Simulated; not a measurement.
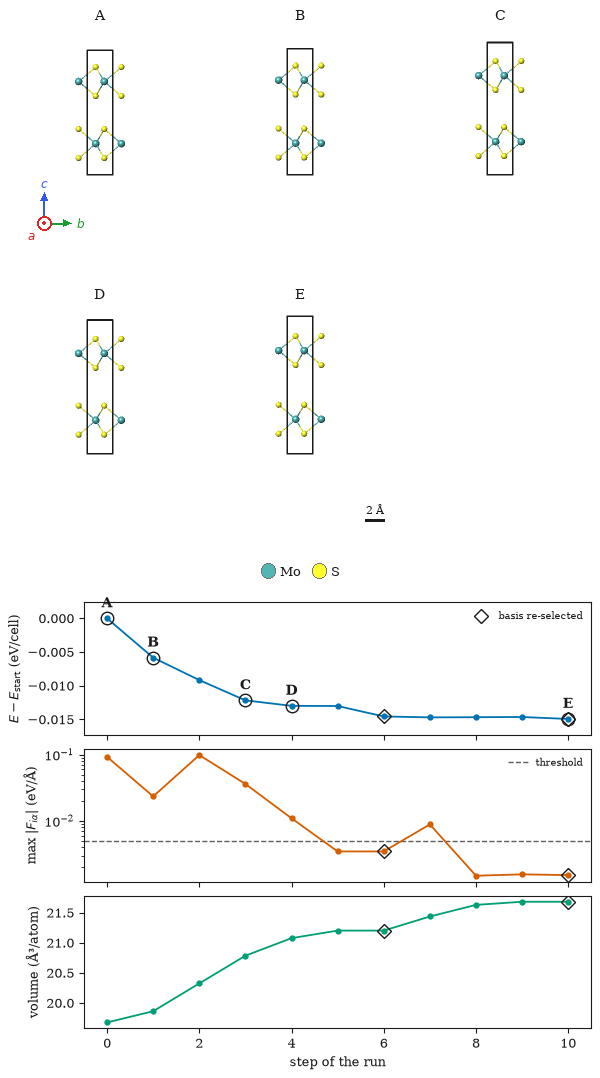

Frames of a relaxation of crystalline MoS₂ (set up in P6_3/mmc), marked on the history of the run. The picture is a ball-and-stick view of the cell of the calculation, seen along the a axis.

All numbers below come from an electronic-structure code, DFT PBE, scalar-relativistic, plane waves, PAW.

Input file:
```yaml
crystal:
  lattice:
    - [3.1922379121, 0.0, 0.0]
    - [-1.5961189561, 2.7645591268, 0.0]
    - [0.0, 0.0, 13.378294]
  atoms:
    - { symbol: Mo, position: [0.66666667, 0.33333333, 0.25] }
    - { symbol: Mo, position: [0.33333333, 0.66666667, 0.75] }
    - { symbol: S, position: [0.66666667, 0.33333333, 0.633082] }
    - { symbol: S, position: [0.33333333, 0.66666667, 0.366918] }
    - { symbol: S, position: [0.66666667, 0.33333333, 0.866918] }
    - { symbol: S, position: [0.33333333, 0.66666667, 0.133082] }
basis:
  ecutwfc: 420
kpoints:
  mp_grid: { grid: [12, 12, 2] }
hamiltonian:
  xc: pbe
scf:
  occupations: { method: gaussian, width: 0.02 }
output:
  forces: true
  stress: true
  eigenvalues: true
relax:
  adjacent_minimum: "off"
  f_tol: 0.005
  max_steps: 80
  cell: { stress_tol: 0.05 }
```

Launched with:
```bash
dft run input.yaml --threads 4 --pin off --max-ram 10240MiB --backend cpu --events-out ev --progress --plain --runs-dir out
```

What happens along the run?

Over 8 accepted moves (10 points after the start) the energy falls by 14.9 meV per cell of the calculation. Largest force component: 0.093 eV/Å at the start, 0.0015 eV/Å at the end. Pressure: −0.54 GPa at the start and 0.00 GPa at the end. The SCF was repeated twice at an unchanged geometry on a basis and grid sized afresh for the cell, which shifted the energy by 1.5 meV per cell of the calculation at most. The largest moves relative to the cell, 0.17 Å, are those of S3, S4, S5 and S6. S3 goes along +c. Mo stays in place. The drawn cell changes as follows: a = b 3.192 → 3.185 Å (−0.2 %), c 13.378 → 14.808 Å (+10.7 %); the volume changes by +10.2 %. Near-neighbour distances that change, for instance: Mo1–S4 2.417 → 2.413 Å. The space group stays P6_3/mmc (No. 194). Energy changes below include the shifts from bases selected anew. From step 0 to 1: S atoms move most (0.03 Å), volume +0.9 %, energy −5.8 meV per cell of the calculation. From step 1 to 3: S atoms move most (0.07 Å), volume +4.6 %, energy −6.3 meV per cell of the calculation. From step 3 to 4: S atoms move most (0.02 Å), volume +1.4 %, energy −0.8 meV per cell of the calculation. From step 4 to 10: S atoms move most (0.04 Å), volume +2.9 %, energy −1.9 meV per cell of the calculation.

| step | E − E(0), meV/atom | largest force component, eV/Å | pressure, GPa | volume, Å³/atom | note |
| --- | --- | --- | --- | --- | --- |
| 0 | 0.00 | 0.0926 | -0.54 | 19.678 |  |
| 1 | -0.97 | 0.0235 | 0.37 | 19.864 |  |
| 2 | -1.53 | 0.0986 | 0.49 | 20.326 |  |
| 3 | -2.03 | 0.0361 | 0.41 | 20.786 |  |
| 4 | -2.16 | 0.0110 | 0.06 | 21.078 |  |
| 5 | -2.17 | 0.0035 | 0.01 | 21.204 |  |
| 6 | -2.42 | 0.0035 | 0.02 | 21.204 | same geometry, new basis |
| 7 | -2.45 | 0.0089 | 0.04 | 21.438 |  |
| 8 | -2.44 | 0.0015 | -0.01 | 21.631 |  |
| 9 | -2.44 | 0.0016 | 0.01 | 21.683 |  |
| 10 | -2.49 | 0.0015 | 0.00 | 21.683 | same geometry, new basis |

Limits of the set-up: without a dispersion correction the spacing of layers or molecules that only dispersion holds together is unreliable.
